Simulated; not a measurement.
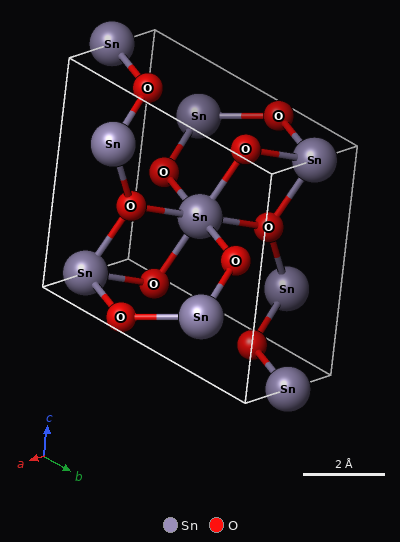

**Figure 1.** The input geometry (ball-and-stick view of the cell of the calculation, seen slightly off an axis). An atom can appear more than once, as a periodic image. Near neighbours in the periodic cell (some may lie outside the picture): Sn has 6 O at 2.09 Å; O has 3 Sn at 2.09 Å.

SnO₂: band-structure calculation

SnO₂ (P4₂/mnm, 12 atoms in the cell), computed with DFT PBEsol, scalar-relativistic, plane waves, PAW, no spin polarisation.

The structure comes from a database or a generator, so it may or may not be a known phase.

**Output**
```
Warning: the atoms were moved onto the symmetric positions of the space group found under crystal.symmetry.tolerance 1.0e-5 (fractional; no operation is sought that the atoms, as they stand in a round, miss by more than twice it, and no atom is moved by as much as it), and the run uses the moved positions. Before a round's move an operation carried an atom to 3.48e-5 Å from where it should land, the largest such distance. Atom 5 (counting from 0) moved farthest, by 1.74e-5 Å; the longest move in fractions of the cell, of whichever atom, is 0.36 of the tolerance, in 1 round. To run the atoms as typed, lower crystal.symmetry.tolerance until the operations that they miss are no longer found, or set crystal.symmetry.detect: false (a key that needs symmetry detection or time reversal refuses this as the deck is read). The positions used, in the order of the run's atom list: position: [1.0, 0.75, 0.25]; position: [4.7077032417209945e-18, 0.25, 0.75]; position: [0.5, 0.0, 0.0]; position: [0.5, 0.5, 0.5]; position: [0.1934204716, 0.6934204716000001, 1.3528069079716838e-17]; position: [0.693422228725, 0.25, 0.443422228725]; position: [0.1934204716, 0.19342047160000003, 0.5]; position: [0.306577771275, 0.25, 0.05657777127500001]; position: [0.693422228725, 0.75, 0.943422228725]; position: [0.306577771275, 0.75, 0.556577771275]; position: [0.8065795284, 0.8065795284, 0.5]; position: [0.8065795284, 0.30657952839999997, 1.0];
Warning: 16 symmetry operations that the atoms keep within the bar at which the run's group was sought (crystal.symmetry.tolerance 1.0e-5, or twice it) were not taken beside the 16 unitary ones that the detection took (of a slab, those that keep its plane). If the more symmetric cell is meant, write the vectors of crystal.lattice to more decimals, or, with the positions in fractional coordinates, give it by lengths and angles (which lays the cell in the standard orientation, to which the deck's other Cartesian keys then refer), with the lengths that are meant to be equal typed equal, the angles likewise, and each angle that the symmetry fixes typed at its exact value (of a frozen-density pass: in the run whose state it reads). The detection then takes those 16 too, where the atoms keep them as a group. The lattice (crystal.lattice as typed, or as saved on a frozen-density pass laid at its state's geometry) misses each of them by more than the tolerance, the farthest off changing a squared length by the fraction 1.8e-5. The run does not impose them: its cell is that one, or, where this deck is also told that its lattice was moved onto its group, that cell laid onto the operations that were taken. If the cell is strained on purpose, what lies past the tolerance is rightly left out.
scf.n_extra_bands = 30 over 52 filled bands (N_el = 104.0): the run solves 82 bands
Engine: dft, aarch64-unknown-linux-gnu
Pseudopotentials: kind: paw
Pseudopotential: Sn, paw, valence charge 14, recommended cutoff 420 eV (normal), Sn.paw
Pseudopotential: O, paw, valence charge 6, recommended cutoff 420 eV (normal), O.paw
Functional definition: PBEsol
  exchange = pbesol_x
  correlation = pbesol_c
Crystal: 12 atoms, lattice volume = 150.929 Å³
Basis set: ecut = 420 eV, 2975 PW (Γ), exchange–correlation on 80×80×80 points (8 copies of the dense FFT grid, shifted against one another)
Bands: 82, of which v1, the nominal top of the filled ones, is band 52 counted from 1 (51 counted from 0)
Symmetry: 16 space group operations
Space group: Cmmm (ITA 65), of the structure as read, at distance tolerance 5.3e-5 Å
k-points: 46 of 216
Non-local potential: Sn, projectors of the file, l = 0: 2, l = 1: 2, l = 2: 2, l = 3: 2
Non-local potential: O, projectors of the file, l = 0: 2, l = 1: 2, l = 2: 1
PAW form: soft (Blöchl's): semilocal exchange-correlation on the pseudo side does not see the compensation charge
PAW frozen core: Sn, regenerated for the run's functional, and the local potential with it (the file was generated under x = pbe(κ = 0.804, μ = 0.2195149727645171), c = pbe(β = 0.06672455060314922))
PAW frozen core: O, regenerated for the run's functional, and the local potential with it (the file was generated under x = pbe(κ = 0.804, μ = 0.2195149727645171), c = pbe(β = 0.06672455060314922))
PAW one-centre angular grid: Sn, 590 points (default); XC on 64 Gauss nodes
PAW one-centre angular grid: O, 110 points (default); XC on 64 Gauss nodes
Initial density: superposition of atomic densities (neutral atoms: chi_scale 0, normalization atom), corrected by the library's trained network
Initial wavefunctions: pseudopotential atomic-orbital guess
Functional: x = pbesol(κ = 0.804, μ = 0.12345679012345678), c = pbesol(β = 0.046)
SCF iter   1: F=—  HF=-28286.138248 eV  |F-HF|=—  |Δ(HF+E_count)|=         —  Δρ=1.62e-2  dr2=3.20e-1  ethr=1.77e-3  ⟨swp⟩=5.7  Hψ=16164  notcnv=0  defer=468
preconditioner: auto → Resta (q_TF=auto, 2.564 Å⁻¹)  ε∞=2.8  [insulator: Δε(μ)=0.444 eV  Ē_g=22.837 eV  σ=0.020 eV  W_gap=1.00  n_scr=42 (ndim 8)  ℏωp=30.8 eV  f_vac=0.038  D(μ)=0.00/eV (n_scr^D=0)  ε∞_Penn≈2.8]
SCF iter   2: F=—  HF=-28286.049235 eV  |F-HF|=—  |Δ(HF+E_count)|=   8.90e-2  Δρ=3.06e-3  dr2=6.64e-3  ethr=3.08e-4  ⟨swp⟩=2.0  Hψ=5409  notcnv=0  defer=1132
SCF iter   3: F=—  HF=-28286.047592 eV  |F-HF|=—  |Δ(HF+E_count)|=   1.64e-3  Δρ=1.13e-3  dr2=1.28e-3  ethr=6.38e-6  ⟨swp⟩=2.0  Hψ=4938  notcnv=0  defer=1132
SCF iter   4: F=—  HF=-28286.047681 eV  |F-HF|=—  |Δ(HF+E_count)|=   8.95e-5  Δρ=3.01e-4  dr2=1.16e-4  ethr=1.23e-6  ⟨swp⟩=2.7  Hψ=4741  notcnv=0  defer=1132
SCF iter   5: F=—  HF=-28286.047727 eV  |F-HF|=—  |Δ(HF+E_count)|=   4.60e-5  Δρ=3.62e-5  dr2=2.21e-6  ethr=1.11e-7  ⟨swp⟩=2.7  Hψ=4340  notcnv=0  defer=1132
SCF iter   6: F=—  HF=-28286.047746 eV  |F-HF|=—  |Δ(HF+E_count)|=   1.85e-5  Δρ=1.09e-5  dr2=1.53e-7  ethr=2.13e-9  ⟨swp⟩=2.0  Hψ=4402  notcnv=0  defer=1132
SCF iter   7: F=—  HF=-28286.047746 eV  |F-HF|=—  |Δ(HF+E_count)|=   2.90e-8  Δρ=1.15e-5  dr2=1.73e-7  ethr=9.62e-11  ⟨swp⟩=18.3  Hψ=31237  notcnv=0
SCF iter   8: F=-28286.047746 eV  HF=-28286.047746 eV  |F-HF|=4.58e-10  |Δ(HF+E_count)|=   3.29e-8  Δρ=1.20e-6  dr2=2.17e-9  ethr=9.62e-11  ⟨swp⟩=7.6  Hψ=19434  notcnv=0
SCF 1 converged in 8 iterations: F = -28286.047746 eV  dr2 = 2.17e-9
  greatest PAW one-centre occupation: 0.996 electrons in one spin orbital (limit 2), on the Sn atom at site 1 (counted from 0), in its partial waves of l = 2
NSCF: frozen V_eff on 93 k-points
NSCF: frozen V_eff on 125 k-points
SCF converged after 8 iterations
Free energy (F): -28286.047746 eV
Harris-Foulkes:  -28286.047746 eV  (|F-HF|=4.58e-10)
Internal energy: -28286.047746 eV  (E = F + TS)
E sigma→0 (E₀):  -28286.047746 eV
Fermi energy:    8.904944 eV
--- Per-component energies (eV) ---
  E_band       = -321.129399
  E_kinetic    = 2150.196498
  E_local      = -5922.261987  (includes V_loc(G=0)·N_el)
  E_nonlocal   = 276.810618
  E_hartree    = 3033.801459
  E_xc         = -2084.936471
  E_vxc        = -1120.125110  (∫ρ·V_xc dr)
  E_paw        = -17523.933483  (= ΣΔE_a)
  E_vpaw       = -1773.372845  (= ΣTr[D̂ρ^β])
  E_aug_tail   = 0.019640  (compensation charges beyond the density's cutoff)
  E_ewald      = -8217.165683
  E_core_change = 1.421662  (= ΣΔE_core)
  E_smearing   = -0.000000  (= −TS)
  E_closure    = 0.000000  (closes the sum)
  Σ components = -28286.047746   (vs F -28286.047746, Δ=0.00e0)
--- Forces (eV/Å), atoms counted from 1 ---
  atom   1  Sn     0.00000000    -0.00000000    -0.00000000
  atom   2  Sn     0.00000000    -0.00000000     0.00000000
  atom   3  Sn     0.00000000    -0.00000000     0.00000000
  atom   4  Sn     0.00000000    -0.00000000     0.00000000
  atom   5  O     -0.00000000     0.00000000    -0.06095600
  atom   6  O     -0.00000000    -0.06132487     0.00000000
  atom   7  O     -0.00000000    -0.00000000    -0.06095600
  atom   8  O      0.00000000     0.06132487     0.00000000
  atom   9  O     -0.00000000    -0.06132487     0.00000000
  atom  10  O      0.00000000     0.06132487     0.00000000
  atom  11  O      0.00000000    -0.00000000     0.06095600
  atom  12  O      0.00000000    -0.00000000     0.06095600
  max |Σ_I F_I| component: 3.47e-17 eV/Å
--- Stress (GPa, compression-positive) ---
       -6.426420       0.000000       0.000000
        0.000000      -5.477929      -0.000000
        0.000000      -0.000000      -5.481390
  P = ⅓ Tr σ = -5.7952 GPa (-57.952 kbar)
--- Band table (eV; the first three rows and the last of 46) ---
  k-point 0: bands = ["-12.3666", "-12.1555", "-12.1555", "-11.7293", "-11.7293", "-11.7066", "-11.4926", "-11.4709", "-11.4708", "-11.3926", "-11.3631", "-11.3600", "-11.3599", "-11.3062", "-11.3062", "-11.2918", "-11.2648", "-11.2647", "-11.2633", "-11.2632", "-10.0085", "-8.2605", "-8.2604", "-8.2586", "-8.2585", "-7.0264", "-7.0262", "-6.7229", "0.5618", "0.7696", "0.7696", "3.7606", "3.7606", "4.6533", "4.6533", "4.7832", "5.6534", "6.0620", "6.0621", "6.1455", "6.1455", "6.5997", "6.6111", "7.3418", "7.3419", "7.6810", "7.6810", "7.8249", "7.8250", "7.8621", "7.8621", "8.6125", "9.1974", "12.8671", "12.8672", "14.2008", "14.5195", "14.5195", "17.0568", "17.0570", "18.5826", "18.6072", "19.0458", "19.0458", "19.0885", "19.0885", "19.9718", "19.9721", "20.6519", "20.6974", "21.2400", "21.2401", "22.9004", "23.4064", "23.4065", "23.7034", "23.7036", "24.8890", "25.5946", "25.5946", "26.9898", "27.0741"]
  k-point 1: bands = ["-12.3191", "-12.1705", "-12.1180", "-11.7513", "-11.6980", "-11.6755", "-11.5329", "-11.5275", "-11.4785", "-11.4023", "-11.3581", "-11.3559", "-11.3549", "-11.3078", "-11.3063", "-11.2939", "-11.2851", "-11.2834", "-11.2723", "-11.2716", "-9.9274", "-8.3882", "-8.2695", "-8.1841", "-8.1691", "-7.1073", "-7.0269", "-6.7847", "0.6530", "0.9332", "1.0273", "3.9434", "3.9465", "4.3827", "4.7172", "4.8631", "5.0583", "5.7609", "5.9443", "5.9493", "6.0825", "6.6795", "6.8992", "7.0696", "7.1222", "7.6298", "7.6453", "7.6861", "7.7907", "7.8245", "7.8804", "8.5073", "10.0381", "13.0113", "13.0859", "14.2156", "14.9011", "14.9082", "16.9219", "17.2222", "18.0042", "18.6852", "18.9299", "19.0895", "19.3369", "19.3443", "19.8749", "19.9597", "20.5709", "20.6681", "21.0305", "21.2397", "22.6032", "22.7487", "23.1704", "23.1711", "24.3484", "24.6852", "25.7388", "25.7454", "25.8911", "25.9105"]
  k-point 2: bands = ["-12.1999", "-12.1587", "-12.0108", "-11.8203", "-11.7835", "-11.6732", "-11.5888", "-11.5825", "-11.4454", "-11.4006", "-11.3586", "-11.3455", "-11.3412", "-11.3351", "-11.3164", "-11.3138", "-11.3051", "-11.3002", "-11.2900", "-11.2891", "-9.6728", "-8.7691", "-8.2257", "-8.0807", "-7.9343", "-7.3271", "-7.0076", "-6.9074", "0.9366", "1.2675", "1.7153", "3.6381", "4.1508", "4.4555", "4.4657", "4.7780", "4.9188", "5.1197", "5.6347", "5.8209", "5.9331", "6.3434", "6.6531", "7.0456", "7.3277", "7.3389", "7.5032", "7.5945", "7.7638", "7.8549", "7.9445", "8.3109", "11.3800", "13.1109", "13.6367", "14.2891", "15.7762", "15.8340", "16.7338", "17.3910", "17.4971", "17.9048", "18.8085", "19.0393", "19.5081", "19.5960", "19.9442", "20.3338", "20.4820", "20.5999", "20.6632", "20.9892", "21.7850", "22.1774", "22.6059", "22.9791", "23.5270", "24.4603", "24.8851", "25.7154", "26.0259", "26.1452"]
  k-point 45: bands = ["-12.1451", "-12.1450", "-12.1273", "-12.1272", "-11.7154", "-11.7154", "-11.4729", "-11.4728", "-11.4689", "-11.4688", "-11.3580", "-11.3579", "-11.3213", "-11.3212", "-11.3112", "-11.3112", "-11.2699", "-11.2698", "-11.2624", "-11.2623", "-8.4169", "-8.4168", "-8.3764", "-8.3763", "-8.3664", "-8.3663", "-6.9540", "-6.9539", "1.4787", "1.4788", "3.0395", "3.0396", "4.4776", "4.4777", "4.8091", "4.8091", "4.8551", "4.8551", "5.6655", "5.6657", "5.9997", "5.9998", "6.7057", "6.7057", "7.0578", "7.0578", "7.2691", "7.2692", "7.4135", "7.4136", "7.7482", "7.7483", "12.8126", "12.8128", "14.1295", "14.1297", "15.6357", "15.6358", "17.8106", "17.8106", "18.7740", "18.7740", "18.9211", "18.9215", "18.9605", "18.9608", "20.5941", "20.5942", "20.7192", "20.7193", "20.9221", "20.9221", "21.6114", "21.6115", "21.8886", "21.8887", "22.7075", "22.7076", "25.3680", "25.3681", "26.0426", "26.0427"]
--- Löwdin populations: 12 sites ---
  site symbol       q [e]
     0     Sn     12.3194
     1     Sn     12.3194
     2     Sn     12.3194
     3     Sn     12.3194
     4      O      6.7745
     5      O      6.7745
     6      O      6.7745
     7      O      6.7745
     8      O      6.7745
     9      O      6.7745
    10      O      6.7745
    11      O      6.7745
  spilling = 0.005059 (of n_electrons = 104.000000)
```

**File populations.tsv**
```
# site	symbol	l	j	q
# orbitals = lowdin
# n_electrons = 104.000000
# spilling = 0.005059
0	Sn	0_5S	-	0.905083
0	Sn	1_5P	-	1.420823
0	Sn	2_4D	-	9.993504
1	Sn	0_5S	-	0.905083
1	Sn	1_5P	-	1.420823
1	Sn	2_4D	-	9.993504
2	Sn	0_5S	-	0.905092
2	Sn	1_5P	-	1.420820
2	Sn	2_4D	-	9.993504
3	Sn	0_5S	-	0.905092
3	Sn	1_5P	-	1.420820
3	Sn	2_4D	-	9.993504
4	O	0_2S	-	1.729102
4	O	1_2P	-	5.045428
5	O	0_2S	-	1.729098
5	O	1_2P	-	5.045423
6	O	0_2S	-	1.729102
6	O	1_2P	-	5.045428
7	O	0_2S	-	1.729098
7	O	1_2P	-	5.045423
8	O	0_2S	-	1.729098
8	O	1_2P	-	5.045423
9	O	0_2S	-	1.729098
9	O	1_2P	-	5.045423
10	O	0_2S	-	1.729102
10	O	1_2P	-	5.045428
11	O	0_2S	-	1.729102
11	O	1_2P	-	5.045428
```

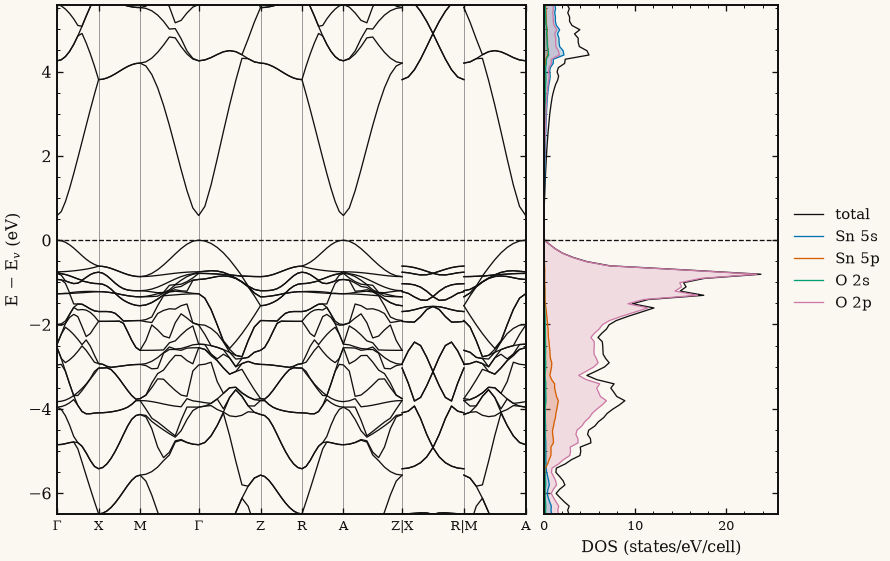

**Figure 2.** Band structure along Γ–X–M–Γ–Z–R–A–Z|X–R|M–A and density of states (projected on Löwdin-orthogonalised atomic shells), with energies from the valence-band top. There is a gap of 0.58 eV on this path, direct, at Γ.

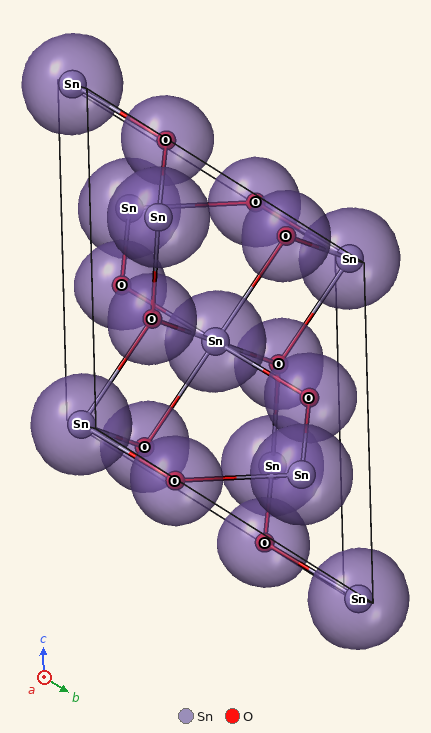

**Figure 3.** Isosurface of the valence pseudo-density at 1 e/Å³ (purple), seen at an oblique angle. Sticks mark near contacts. The outline is the calculation cell. At this value the density breaks into separate islands; it holds about 70 % of the electrons treated as valence (semicore included). It is pinched off along the Sn–O (2.09 Å) contacts. On the grid the lowest density along these lines, outside the cores, is 0.63 e/Å³ (Sn–O, 2.09 Å). The plotted fields are those of the smooth pseudo-waves, so they aren't physical inside the PAW spheres.

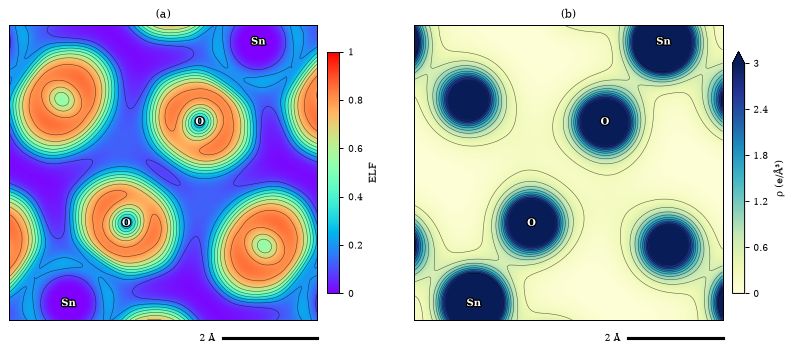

**Figure 4.** (a) ELF; (b) valence electron density on the (010) plane of the calculation cell. Sn–O (2.09 Å): the density is about 0.62 e/Å³ at the midpoint; the ELF is about 0.25 at the midpoint. Away from the nuclei the density in this plane falls to 0.03 e/Å³ at its lowest.

The run was set up as follows.

**The input**
```yaml
crystal:
  lattice:
    - [-3.238253951, 3.4134894693, 3.4135207876]
    - [3.238253951, -3.4134894693, 3.4135207876]
    - [3.238253951, 3.4134894693, -3.4135207876]
  atoms:
    - { symbol: Sn, position: [0.9999994768, 0.7499994768, 0.25] }
    - { symbol: Sn, position: [5.232e-07, 0.2500005232, 0.75] }
    - { symbol: Sn, position: [0.5, 0.0, 0.0] }
    - { symbol: Sn, position: [0.5, 0.5, 0.5] }
    - { symbol: O, position: [0.1934204716, 0.6934207181, 2.465e-07] }
    - { symbol: O, position: [0.6934247751, 0.2500025463, 0.4434222287] }
    - { symbol: O, position: [0.1934204716, 0.1934202251, 0.4999997535] }
    - { symbol: O, position: [0.3065803176, 0.2500025463, 0.0565777713] }
    - { symbol: O, position: [0.6934196824, 0.7499974537, 0.9434222287] }
    - { symbol: O, position: [0.3065752249, 0.7499974537, 0.5565777713] }
    - { symbol: O, position: [0.8065795284, 0.8065797749, 0.5000002465] }
    - { symbol: O, position: [0.8065795284, 0.3065792819, 0.9999997535] }
basis:
  ecutwfc: 420
kpoints:
  mp_grid: { grid: [6, 6, 6] }
  band_path:
    path:
      - [[0.0, 0.0, 0.0], [0.0, -0.5, 0.5], [-0.5, -0.50000459, 0.50000459], [0.0, 0.0, 0.0], [-0.5, 0.5, 0.5], [-0.5, 0.0, 1.0], [-1.0, -4.59e-06, 1.00000459], [-0.5, 0.5, 0.5]]
      - [[0.0, -0.5, 0.5], [-0.5, 0.0, 1.0]]
      - [[-0.5, -0.50000459, 0.50000459], [-1.0, -4.59e-06, 1.00000459]]
    npoints: 10
hamiltonian:
  xc: pbesol
scf:
  occupations: { method: gaussian, width: 0.02 }
  n_extra_bands: 30
output:
  forces: true
  stress: true
  eigenvalues: true
  populations: true
  dos: { projected: true, de: 0.02, nscf_kmesh: { grid: [9, 9, 9] } }
  bader: false
  write_density: true
  write_potential: true
  elf: true
  volumetric_format: npy
```

Launch command:
```bash
dft run input.yaml --threads 1 --pin off --max-ram 2560MiB --backend cpu --events-out ev --progress --plain --runs-dir out
```

**Results in brief**

| quantity | value |
| --- | --- |
| outcome | converged |
| space group (tolerance 0.01 Å) | P4₂/mnm (136) |
| electrons treated | 104 |
| free energy | −28286.0477 eV |
| Fermi energy | 8.905 eV |
| gap on the k-point mesh | 0.58 eV |
| gap on the band path | 0.58 eV |
| pressure | −5.80 GPa |
| largest force (length of the vector) | 0.061 eV/Å |
| hardware | 1 thread of Arm Neoverse V1, 24 GiB of memory available, shared host |
| wall time | 2.9 min |
| peak memory | 1 GiB |

**Remarks**

The program warns: near-symmetries of the structure were not used; the structure was made exactly symmetric. The cell is under a tension of 5.8 GPa at this level, so it is not at its volume of zero pressure.
